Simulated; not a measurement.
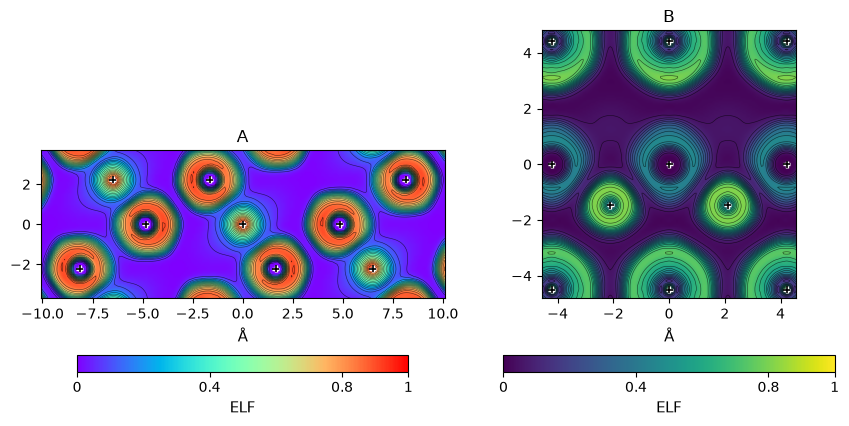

The ELF of 2 systems, each on a plane through atoms (crosses mark nuclei in the plane).

Method: DFT PBE+D3(BJ), scalar-relativistic, plane waves, PAW.

System 1: CdBr₂, the (110) plane of the conventional cell. Space group R-3m; changed on purpose from its base cell (band edges of the strained film's bulk).

System 2: PbIF, the (100) plane of the conventional cell. Space group P4/nmm.

```xyz
6
Lattice="4.2184 0.0000 0.0000 0.0000 4.2184 0.0000 0.0000 0.0000 8.9139" Properties=species:S:1:pos:R:3 pbc="T T T"
Pb    2.1092    0.0000    1.4688
Pb    0.0000    2.1092    7.4450
I     2.1092    0.0000    5.8863
I     0.0000    2.1092    3.0276
F     0.0000    0.0000    0.0000
F     2.1092    2.1092    0.0000
```

**Which map belongs to which system?**

Panel A is system 1, CdBr₂: the plane holds Cd and Br. Cd–Br (2.77 Å): the ELF is about 0.30 at the midpoint and 0.15 at its lowest between the atoms; no localised pair shows between them. Panel B is system 2, PbIF: the plane holds Pb, I and F. Pb–F (2.57 Å): the ELF is about 0.10 at the midpoint; no shared electron pair shows on this line.

Wall time of the runs: PBE+D3(BJ) single point (3 atoms), 5.3 s on 2 threads of Intel Xeon 6975P-C (Granite Rapids); PBE+D3(BJ) cell relaxation (6 atoms), 76 s on one thread of Arm Neoverse V2. This isn't a like-for-like benchmark. The hosts were shared with other jobs. The program was a development build.
